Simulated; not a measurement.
## Electronic structure of MgGa2O4 in real space

MgGa2O4, 56 atoms, a = 8.45 Å, b = 8.45 Å, c = 8.45 Å, α = 90.00°, β = 90.00°, γ = 90.00°.

Space group Fd-3m; a cell that goes back to a database of computed crystals (as listed there, or changed since), not necessarily the ambient phase; computed pressure about −6 GPa in this cell.

All numbers below come from DFT PBEsol, scalar-relativistic, plane waves, PAW.

Core electrons are frozen (PAW), and the valence fields are smoothed inside the atomic spheres.

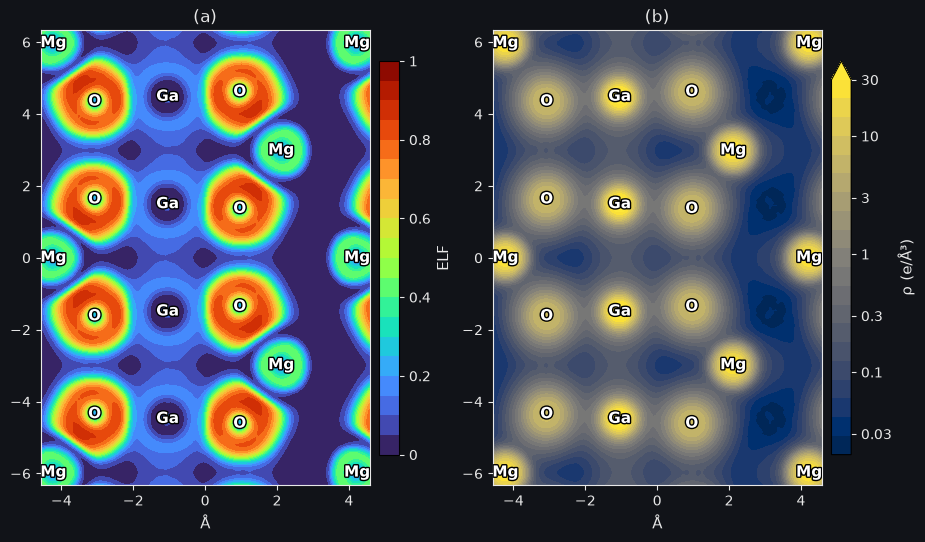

Figure 1. (a) ELF; (b) valence pseudo-density on the (011) plane of the conventional cell.

**Describe what can be read from this map.**

- The section cuts through Mg, Ga and O sites.
- Mg–O (1.99 Å): ρ is about 0.43 e/Å³ halfway; the ELF peaks at about 0.85 in the valence shell of O, 0.7 Å from its nucleus, and is about 0.35 at the midpoint (a closed-shell, largely ionic contact).
- Ga–O (2.02 Å): the density is about 0.57 e/Å³ at the midpoint; the ELF peaks at about 0.85 in the valence shell of O, 0.6 Å from its nucleus, and is about 0.30 at the midpoint.
- Between the atoms the lowest density in this plane is 0.02 e/Å³.

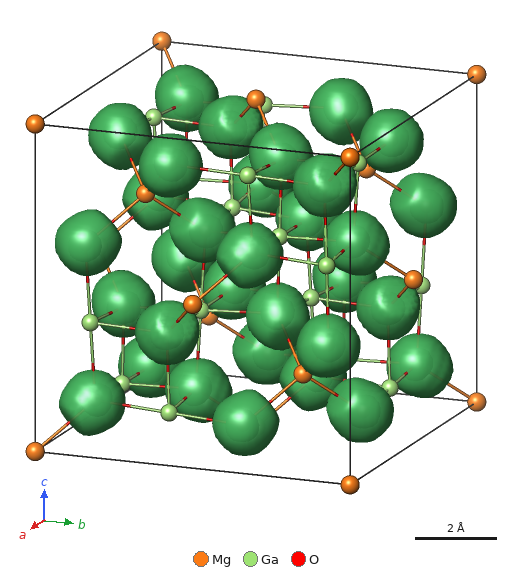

Figure 2. Isosurface of the electron localisation function at 0.75 (green), seen slightly off an axis. Only the valence region is drawn (cores and ρ < 0.01 e/Å³ removed). Sticks mark near contacts.

**Describe the localisation domains.**

The ELF exceeds this value in 32 regions wrapped around O (the valence shell of each), counted in one cell of 56 atoms. Any copies at cell faces, edges or corners count once.

**Does the calculation make it a metal, or give it a gap?**

It is gapped, with a Kohn–Sham gap of 3.0 eV on the k-point mesh, an upper bound to the gap of this method.

Cost: the PBEsol single point behind this (14 atoms in its input) took 44 s of wall time on 4 threads of Intel Xeon at 2.5 GHz (Skylake/Cascade Lake), with a peak memory of 0.91 GiB. The command was `dft run input.yaml --threads 4 --pin off --max-ram 10240MiB --backend cpu --events-out ev --progress --plain --runs-dir out`. The host was shared, and the program was a development build.
